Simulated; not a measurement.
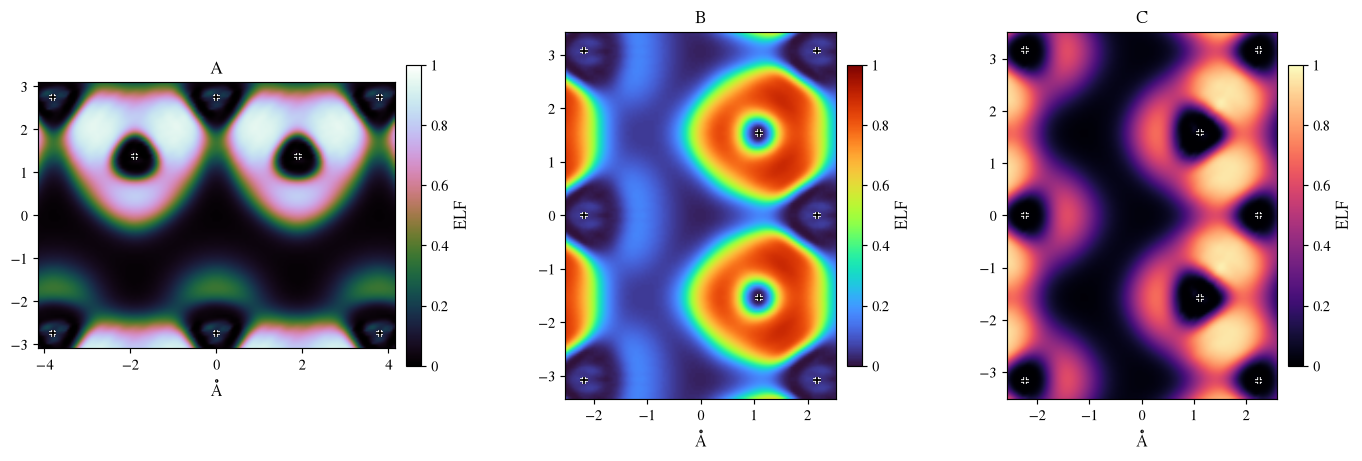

The ELF of 3 systems, each on a plane through atoms (crosses mark nuclei in the plane).

The calculation used an electronic-structure code, DFT, LDA, PAW with the program's default frozen-core files, scalar-relativistic; relaxation of cell and atoms.

System 1: AlP, the (100) plane of the conventional cell. Space group I-4m2; changed on purpose from its base cell (in-plane strain -0.01, out-of-plane length and atoms relaxed by PAW).

System 2: BP, the (110) plane of the conventional cell. Space group F-43m.

System 3: AlN, the (011) plane of the conventional cell. Space group F-43m; a cell that goes back to a database of computed crystals (as listed there, or changed since), not necessarily the ambient phase.

```cif
data_structure
_symmetry_space_group_name_H-M 'P 1'
_symmetry_Int_Tables_number 1
_cell_length_a 4.3563
_cell_length_b 4.3563
_cell_length_c 4.3563
_cell_angle_alpha 90.000
_cell_angle_beta 90.000
_cell_angle_gamma 90.000
_cell_volume 82.67
loop_
_atom_site_label
_atom_site_type_symbol
_atom_site_fract_x
_atom_site_fract_y
_atom_site_fract_z
_atom_site_occupancy
Al1 Al 0.50000 0.00000 0.50000 1
Al2 Al 0.00000 0.00000 0.00000 1
Al3 Al 0.00000 0.50000 0.50000 1
Al4 Al 0.50000 0.50000 0.00000 1
N1 N 0.75000 0.25000 0.75000 1
N2 N 0.25000 0.25000 0.25000 1
N3 N 0.25000 0.75000 0.75000 1
N4 N 0.75000 0.75000 0.25000 1
```

**Match each panel to its system.**

Panel A is system 1, AlP: the plane holds Al and P. Al–P (2.35 Å): the ELF peaks at about 0.95 between the atoms, as expected for a shared electron pair. Panel B is system 3, AlN: the plane holds Al and N. Al–N (1.89 Å): the ELF peaks at about 0.90 in the valence shell of N, 0.8 Å from its nucleus, and is about 0.85 at the midpoint. Panel C is system 2, BP: the plane holds B and P. B–P (1.94 Å): the ELF peaks at about 0.95 between the atoms, as expected for a covalent bond.

Time and hardware: 3 timed runs behind this (LDA relaxation; inputs of 2 atoms) needed 3.4 to 7.4 s of wall time each, on one thread of Arm Neoverse V1. Launch command: `dft run input.yaml --threads 1 --pin off --max-ram 3072MiB --backend cpu --events-out ev --progress --plain --runs-dir out`. The hosts were shared, and the program was a development build.
